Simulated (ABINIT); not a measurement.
Single-point calculation, with input and output: BN

System: BN (P6₃/mmc, 4 atoms in the cell).
Method: Kohn-Sham DFT of a periodic cell, PBE, PseudoDojo NC SR PBE v0.4.1 standard, no spin polarisation (ABINIT 10.8.3).

The structure derives from an entry of the Crystallography Open Database.

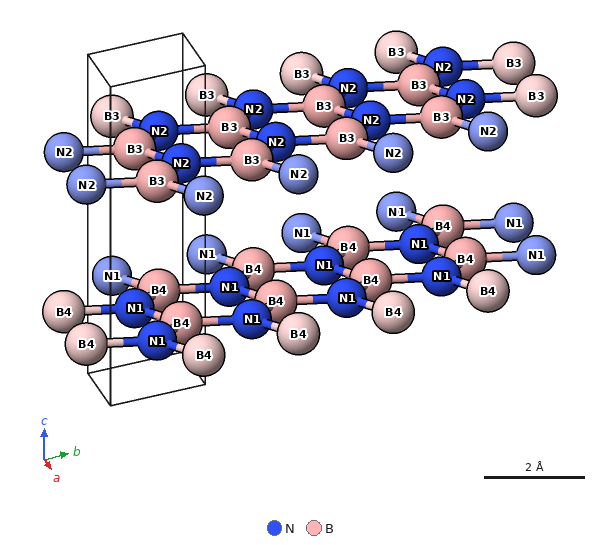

*The input geometry (ball-and-stick view of the cell of the calculation, repeated 2 × 4 × 1, seen slightly off an axis; neighbours outside the cell are drawn fainter; atoms are numbered from 1 in the order of the input). An atom can appear more than once, as a periodic image.*

Near neighbours in the periodic cell (some may lie outside the picture): N has 3 B at 1.44 Å; B has 3 N at 1.44 Å.

### Results in brief

```json
{"quantity": "outcome", "value": "converged"}
{"quantity": "space group (tolerance 0.01 Å)", "value": "P6₃/mmc (194)"}
{"quantity": "electrons treated", "value": "16"}
{"quantity": "free energy", "value": "−729.6672 eV"}
{"quantity": "Fermi energy", "value": "5.081 eV"}
{"quantity": "gap on the k-point mesh", "value": "4.32 eV"}
{"quantity": "pressure", "value": "4.75 GPa"}
{"quantity": "largest force (length of the vector)", "value": "under 0.001 eV/Å"}
{"quantity": "hardware", "value": "1 thread of Intel Xeon @ 2.50GHz (Skylake/Cascade Lake), 12 GiB of memory available, shared host"}
{"quantity": "wall time", "value": "1.7 min"}
{"quantity": "peak memory", "value": "0.1 GiB"}
```

### Input
```
# Pseudopotentials
pp_dirpath "./"
pseudos "N.upf, B.upf"

# Structure
acell 3*1.0
rprim
     4.7209893936     0.0000000000     0.0000000000
    -2.3604946968     4.0884967459     0.0000000000
     0.0000000000     0.0000000000    12.5396556452
ntypat 2
znucl 7 5
natom 4
typat 1 1 2 2
xred
     0.6666666667     0.3333333333     0.2500000000
     0.3333333333     0.6666666667     0.7500000000
     0.6666666667     0.3333333333     0.7500000000
     0.3333333333     0.6666666667     0.2500000000

# Plane-wave basis
ecut 42.0

# k points
kptopt 1
ngkpt 12 12 4
nshiftk 1
shiftk 0.0 0.0 0.0

# Exchange and correlation
ixc 11

# Bands and occupations
nband 12
occopt 3
tsmear 0.136 eV

# SCF cycle
nstep 100
tolvrs 1.0e-10

# Output
iomode 3
prtwf 0
prtden 0
prteig 0
prtebands 0
enunit 2
```

Run as:
```bash
abinit run.abi > log 2>&1
```

### Output
```
.Version 10.8.3 of ABINIT
 Symmetries : space group P6_3/m m c (#194); Bravais hP (primitive hexag.)
================================================================================
 Values of the parameters that define the memory need of the present run
     intxc =       0    ionmov =       0      iscf =       7    lmnmax =       4
     lnmax =       4     mgfft =      75  mpssoang =       2    mqgrid =    3659
     natom =       4  nloc_mem =       1    nspden =       1   nspinor =       1
    nsppol =       1      nsym =      24    n1xccc =    2501    ntypat =       2
    occopt =       3   xclevel =       2
       mpw =        3171          nfft =       67500          nkpt =          57
================================================================================
================================================================================

--------------------------------------------------------------------------------
------------- Echo of variables that govern the present computation ------------
--------------------------------------------------------------------------------
 -outvars: echo values of preprocessed input variables --------
            acell      1.0000000000E+00  1.0000000000E+00  1.0000000000E+00 Bohr
              amu      1.40067400E+01  1.08110000E+01
             ecut      4.20000000E+01 Hartree
           enunit           2
                       outvar_i_n : Printing only first  50 k-points.
              ixc          11
                       outvar_i_n : Printing only first  50 k-points.
         kptrlatt       12    0    0      0   12    0      0    0    4
          kptrlen      5.01586226E+01
            natom           4
            nband          12
            ngfft          30      30      75
             nkpt          57
            nstep         100
             nsym          24
           ntypat           2
                       prtocc : prtvol=0, do not print more k-points.
           occopt           3
           prtden           0
        prtebands           0
           prteig           0
            prtwf           0
            rprim      4.7209893936E+00  0.0000000000E+00  0.0000000000E+00
                      -2.3604946968E+00  4.0884967459E+00  0.0000000000E+00
                       0.0000000000E+00  0.0000000000E+00  1.2539655645E+01
          spgroup         194
           tolvrs      1.00000000E-10
           tsmear      4.99790782E-03 Hartree
            typat      1  1  2  2
                       outvars : Printing only first  50 k-points.
           xangst      1.2491199992E+00  7.2117976777E-01  1.6589249989E+00
                      -2.4844460560E-16  1.4423595355E+00  4.9767749966E+00
                       1.2491199992E+00  7.2117976777E-01  4.9767749966E+00
                      -2.4844460560E-16  1.4423595355E+00  1.6589249989E+00
            xcart      2.3604946968E+00  1.3628322486E+00  3.1349139113E+00
                      -4.6949226205E-16  2.7256644973E+00  9.4047417339E+00
                       2.3604946968E+00  1.3628322486E+00  9.4047417339E+00
                      -4.6949226205E-16  2.7256644973E+00  3.1349139113E+00
             xred      6.6666666667E-01  3.3333333333E-01  2.5000000000E-01
                       3.3333333333E-01  6.6666666667E-01  7.5000000000E-01
                       6.6666666667E-01  3.3333333333E-01  7.5000000000E-01
                       3.3333333333E-01  6.6666666667E-01  2.5000000000E-01
            znucl        7.00000    5.00000

================================================================================

 chkinp: Checking input parameters for consistency.

================================================================================
== DATASET  1 ==================================================================

--- !DatasetInfo
iteration_state: {dtset: 1, }
dimensions: {natom: 4, nkpt: 57, mband: 12, nsppol: 1, nspinor: 1, nspden: 1, mpw: 3171, }
cutoff_energies: {ecut:  42.0, pawecutdg:  -1.0, }
electrons: {nelect:   1.60000000E+01, charge:   0.00000000E+00, occopt:   3.00000000E+00, tsmear:   4.99790782E-03, }
meta: {optdriver: 0, ionmov: 0, optcell: 0, iscf: 7, paral_kgb: 0, }
...

 Exchange-correlation functional for the present dataset will be:
  GGA: Perdew-Burke-Ernzerhof functional - ixc=11
  J.P.Perdew, K.Burke, M.Ernzerhof, PRL 77, 3865 (1996)

 Real(R)+Recip(G) space primitive vectors, cartesian coordinates (Bohr,Bohr^-1):
 R(1)=  4.7209894  0.0000000  0.0000000  G(1)=  0.2118200  0.1222943  0.0000000
 R(2)= -2.3604947  4.0884967  0.0000000  G(2)=  0.0000000  0.2445887  0.0000000
 R(3)=  0.0000000  0.0000000 12.5396556  G(3)=  0.0000000  0.0000000  0.0797470
 Unit cell volume ucvol=  2.4203730E+02 bohr^3
 Angles (23,13,12)=  9.00000000E+01  9.00000000E+01  1.20000000E+02 degrees

 getcut: wavevector=  0.0000  0.0000  0.0000  ngfft=  30  30  75
         ecut(hartree)=     42.000   => boxcut(ratio)=   2.02282

--- Pseudopotential description ------------------------------------------------
- pspini: atom type   1  psp file is ./N.upf
12 -101130 1 -1 1058                          pspcod,pspxc,lmax,lloc,mmax
     nproj     2     2

- pspini: atom type   2  psp file is ./B.upf
12 -101130 1 -1 1534                          pspcod,pspxc,lmax,lloc,mmax
     nproj     2     2

   2.75143196E+02                                ecore*ucvol(ha*bohr**3)
--------------------------------------------------------------------------------

================================================================================

--- !BeginCycle
iteration_state: {dtset: 1, }
solver: {iscf: 7, nstep: 100, nline: 4, wfoptalg: 0, }
tolerances: {tolvrs: 1.00E-10, }
...

     iter   Etot(hartree)      deltaE(h)  residm     vres2
 ETOT  1  -26.645552017593    -2.665E+01 8.236E-02 7.777E+02
 ETOT  2  -26.717973699911    -7.242E-02 1.932E-02 3.038E+02
 ETOT  3  -26.812104163254    -9.413E-02 3.257E-02 1.555E+01
 ETOT  4  -26.814760656854    -2.656E-03 7.548E-03 3.514E-01
 ETOT  5  -26.814775705781    -1.505E-05 4.104E-03 8.190E-03
 ETOT  6  -26.814776022830    -3.170E-07 2.062E-03 5.146E-05
 ETOT  7  -26.814776026935    -4.105E-09 1.109E-03 1.768E-06
 ETOT  8  -26.814776027186    -2.508E-10 6.619E-04 3.095E-08
 ETOT  9  -26.814776027188    -2.203E-12 1.185E-03 2.937E-10
 ETOT 10  -26.814776027188     2.345E-13 5.907E-04 5.055E-12

 At SCF step   10       vres2   =  5.05E-12 < tolvrs=  1.00E-10 =>converged.

 Cartesian components of stress tensor (hartree/bohr^3)
  sigma(1 1)= -1.91642476E-04  sigma(3 2)=  0.00000000E+00
  sigma(2 2)= -1.91642476E-04  sigma(3 1)=  0.00000000E+00
  sigma(3 3)= -1.01080986E-04  sigma(2 1)=  0.00000000E+00

--- !ResultsGS
iteration_state: {dtset: 1, }
comment   : Summary of ground state results
lattice_vectors:
- [  4.7209894,   0.0000000,   0.0000000, ]
- [ -2.3604947,   4.0884967,   0.0000000, ]
- [  0.0000000,   0.0000000,  12.5396556, ]
lattice_lengths: [   4.72099,    4.72099,   12.53966, ]
lattice_angles: [ 90.000,  90.000, 120.000, ] # degrees, (23, 13, 12)
lattice_volume:   2.4203730E+02
convergence: {deltae:  2.345E-13, res2:  5.055E-12, residm:  5.907E-04, diffor: null, }
etotal    :  -2.68147760E+01
entropy   :   0.00000000E+00
fermie    :   1.86710965E-01
cartesian_stress_tensor: # hartree/bohr^3
- [ -1.91642476E-04,   0.00000000E+00,   0.00000000E+00, ]
- [  0.00000000E+00,  -1.91642476E-04,   0.00000000E+00, ]
- [  0.00000000E+00,   0.00000000E+00,  -1.01080986E-04, ]
pressure_GPa:   4.7502E+00
xred      :
- [  6.6667E-01,   3.3333E-01,   2.5000E-01,  N]
- [  3.3333E-01,   6.6667E-01,   7.5000E-01,  N]
- [  6.6667E-01,   3.3333E-01,   7.5000E-01,  B]
- [  3.3333E-01,   6.6667E-01,   2.5000E-01,  B]
cartesian_forces: # hartree/bohr
- [ -1.99624644E-28,  -2.46971447E-28,  -2.81451425E-24, ]
- [  3.70731482E-28,   3.45760026E-28,   2.81451425E-24, ]
- [  2.85178063E-29,  -1.15253342E-28,  -8.79535702E-26, ]
- [ -1.99624644E-28,   1.64647632E-29,   8.79535702E-26, ]
force_length_stats: {min:   8.79536504E-26, max:   2.81451429E-24, mean:   1.45123400E-24, }
...

 Integrated electronic density in atomic spheres:
 ------------------------------------------------
 Atom  Sphere_radius  Integrated_density
    1        2.00000          5.78926291
    2        2.00000          5.78926291
    3        2.00000          3.55116891
    4        2.00000          3.55116891
================================================================================

 ----iterations are completed or convergence reached----

 Mean square residual over all n,k,spin=   26.536E-07; max=  59.069E-05
 reduced coordinates (array xred) for    4 atoms
       0.666666666667      0.333333333333      0.250000000000
       0.333333333333      0.666666666667      0.750000000000
       0.666666666667      0.333333333333      0.750000000000
       0.333333333333      0.666666666667      0.250000000000
 rms dE/dt=  1.4415E-23; max dE/dt=  3.5293E-23; dE/dt below (all hartree)
    1       0.000000000000      0.000000000000      0.000000000000
    2      -0.000000000000     -0.000000000000     -0.000000000000
    3       0.000000000000      0.000000000000      0.000000000000
    4       0.000000000000     -0.000000000000     -0.000000000000

 cartesian coordinates (angstrom) at end:
    1      1.24911999915653     0.72117976777119     1.65892499887731
    2     -0.00000000000000     1.44235953554239     4.97677499663194
    3      1.24911999915653     0.72117976777119     4.97677499663194
    4     -0.00000000000000     1.44235953554239     1.65892499887731

 cartesian forces (hartree/bohr) at end:
    1     -0.00000000000000    -0.00000000000000    -0.00000000000000
    2      0.00000000000000     0.00000000000000     0.00000000000000
    3      0.00000000000000    -0.00000000000000    -0.00000000000000
    4     -0.00000000000000     0.00000000000000     0.00000000000000
 frms,max,avg= 1.1495816E-24 2.8145142E-24   0.000E+00  0.000E+00  0.000E+00 h/b

 cartesian forces (eV/Angstrom) at end:
    1     -0.00000000000000    -0.00000000000000    -0.00000000000000
    2      0.00000000000000     0.00000000000000     0.00000000000000
    3      0.00000000000000    -0.00000000000000    -0.00000000000000
    4     -0.00000000000000     0.00000000000000     0.00000000000000
 frms,max,avg= 5.9113860E-23 1.4472814E-22   0.000E+00  0.000E+00  0.000E+00 e/A
 length scales=  1.000000000000  1.000000000000  1.000000000000 bohr
              =  0.529177210544  0.529177210544  0.529177210544 angstroms
 Fermi (or HOMO) energy (hartree) =   0.18671   Average Vxc (hartree)=  -0.37280
 Eigenvalues (hartree) for nkpt=  57  k points:
 kpt#   1, nband= 12, wtk=  0.00174, kpt=  0.0000  0.0000  0.0000 (reduced coord)
  -0.55038   -0.53952   -0.12489   -0.04691    0.05555    0.05555    0.05690    0.05690
   0.29934    0.48427    0.53609    0.53899
      occupation numbers for kpt#   1
   2.00000    2.00000    2.00000    2.00000    2.00000    2.00000    2.00000    2.00000
   0.00000    0.00000    0.00000    0.00000
 prteigrs : prtvol=0 or 1, do not print more k-points.

 Fermi (or HOMO) energy (eV) =   5.08066   Average Vxc (eV)= -10.14446
 Eigenvalues (   eV  ) for nkpt=  57  k points:
 kpt#   1, nband= 12, wtk=  0.00174, kpt=  0.0000  0.0000  0.0000 (reduced coord)
 -14.97671  -14.68115   -3.39846   -1.27648    1.51156    1.51156    1.54824    1.54824
   8.14550   13.17776   14.58763   14.66663
 prteigrs : prtvol=0 or 1, do not print more k-points.

--- !EnergyTerms
iteration_state     : {dtset: 1, }
comment             : Components of total free energy in Hartree
kinetic             :  1.87715104210240E+01
hartree             :  8.20768501678532E+00
xc                  : -8.68385487493268E+00
Ewald energy        : -1.83721330742730E+01
psp_core            :  1.13678016012001E+00
local_psp           : -2.57271622148569E+01
non_local_psp       : -2.14760145902547E+00
internal            : -2.68147760251587E+01
'-kT*entropy'       : -2.02929687671069E-09
total_energy        : -2.68147760271880E+01
total_energy_eV     : -7.29667227575285E+02
band_energy         : -2.52134934837484E+00
...

 Cartesian components of stress tensor (hartree/bohr^3)
  sigma(1 1)= -1.91642476E-04  sigma(3 2)=  0.00000000E+00
  sigma(2 2)= -1.91642476E-04  sigma(3 1)=  0.00000000E+00
  sigma(3 3)= -1.01080986E-04  sigma(2 1)=  0.00000000E+00

-Cartesian components of stress tensor (GPa)         [Pressure=  4.7502E+00 GPa]
- sigma(1 1)= -5.63831631E+00  sigma(3 2)=  0.00000000E+00
- sigma(2 2)= -5.63831631E+00  sigma(3 1)=  0.00000000E+00
- sigma(3 3)= -2.97390528E+00  sigma(2 1)=  0.00000000E+00

== END DATASET(S) ==============================================================
================================================================================

 -outvars: echo values of variables after computation  --------
            acell      1.0000000000E+00  1.0000000000E+00  1.0000000000E+00 Bohr
           etotal     -2.6814776027E+01
            fcart     -1.9962464423E-28 -2.4697144732E-28 -2.8145142472E-24
                       3.7073148214E-28  3.4576002624E-28  2.8145142472E-24
                       2.8517806318E-29 -1.1525334208E-28 -8.7953570226E-26
                      -1.9962464423E-28  1.6464763154E-29  8.7953570226E-26
            rprim      4.7209893936E+00  0.0000000000E+00  0.0000000000E+00
                      -2.3604946968E+00  4.0884967459E+00  0.0000000000E+00
                       0.0000000000E+00  0.0000000000E+00  1.2539655645E+01
           strten     -1.9164247609E-04 -1.9164247619E-04 -1.0108098585E-04
                       0.0000000000E+00  0.0000000000E+00  0.0000000000E+00
           xangst      1.2491199992E+00  7.2117976777E-01  1.6589249989E+00
                      -2.4844460560E-16  1.4423595355E+00  4.9767749966E+00
                       1.2491199992E+00  7.2117976777E-01  4.9767749966E+00
                      -2.4844460560E-16  1.4423595355E+00  1.6589249989E+00
             xred      6.6666666667E-01  3.3333333333E-01  2.5000000000E-01
                       3.3333333333E-01  6.6666666667E-01  7.5000000000E-01
                       6.6666666667E-01  3.3333333333E-01  7.5000000000E-01
                       3.3333333333E-01  6.6666666667E-01  2.5000000000E-01
 Calculation completed.
```
